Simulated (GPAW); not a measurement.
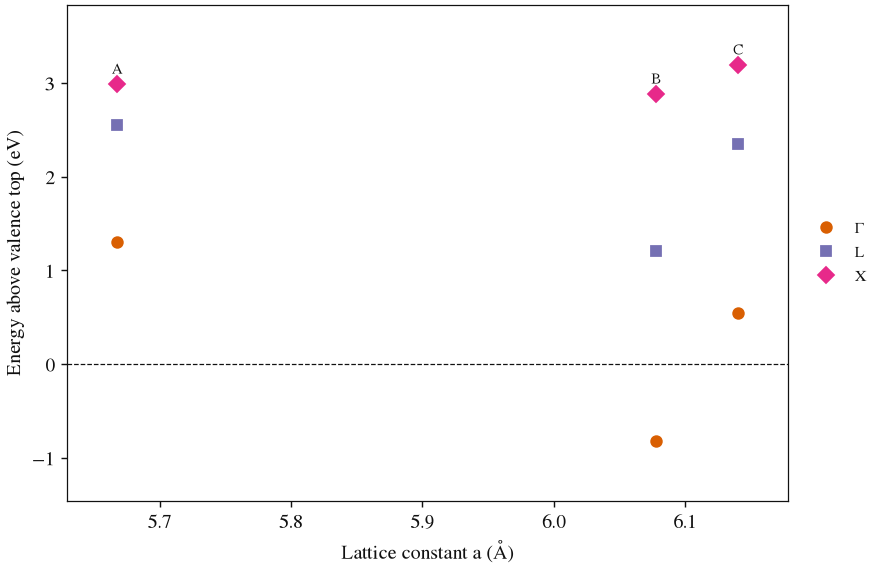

Lowest conduction level at each named k point, counted from the valence-band top at Γ, for three zincblende crystals against the lattice constant, each in its database cell. A negative value at Γ means that the s-like level, then filled, lies under the p-like triplet: the bands are inverted and there is no gap. All by GPAW with PBE, without spin-orbit coupling, no moments; potentials: GPAW PAW data sets (gpaw-data 1.2.1).

> Which letter is which compound? They are HgSe, ZnSe and CdSe.

A is ZnSe; B is HgSe; C is CdSe.

> How does the value at Γ change from Zn to Hg?

ZnSe 1.30, CdSe 0.54 and HgSe −0.82 eV: it falls at each step to the heavier element.

| compound | a (Å) | k mesh | Γ (eV) | L (eV) | X (eV) |
| --- | --- | --- | --- | --- | --- |
| ZnSe | 5.668 | 8×8×8 | 1.30 | 2.55 | 2.99 |
| HgSe | 6.078 | 8×8×8 | −0.82 | 1.21 | 2.88 |
| CdSe | 6.141 | 8×8×8 | 0.54 | 2.35 | 3.19 |

Spin-orbit coupling is left out, which matters for Hg and Se. LDA, GGA and most meta-GGA functionals understate gaps. The usual form of CdSe is wurtzite, though both occur. The cells aren't all at rest for this functional, so they lie at different pressures.

Cost: 3 timed runs behind this (PBE single point; inputs of 2 atoms) took 8.9 to 27 s of wall time each, on one thread of various Arm Neoverse and Intel Xeon processors. The hosts were shared with other jobs.
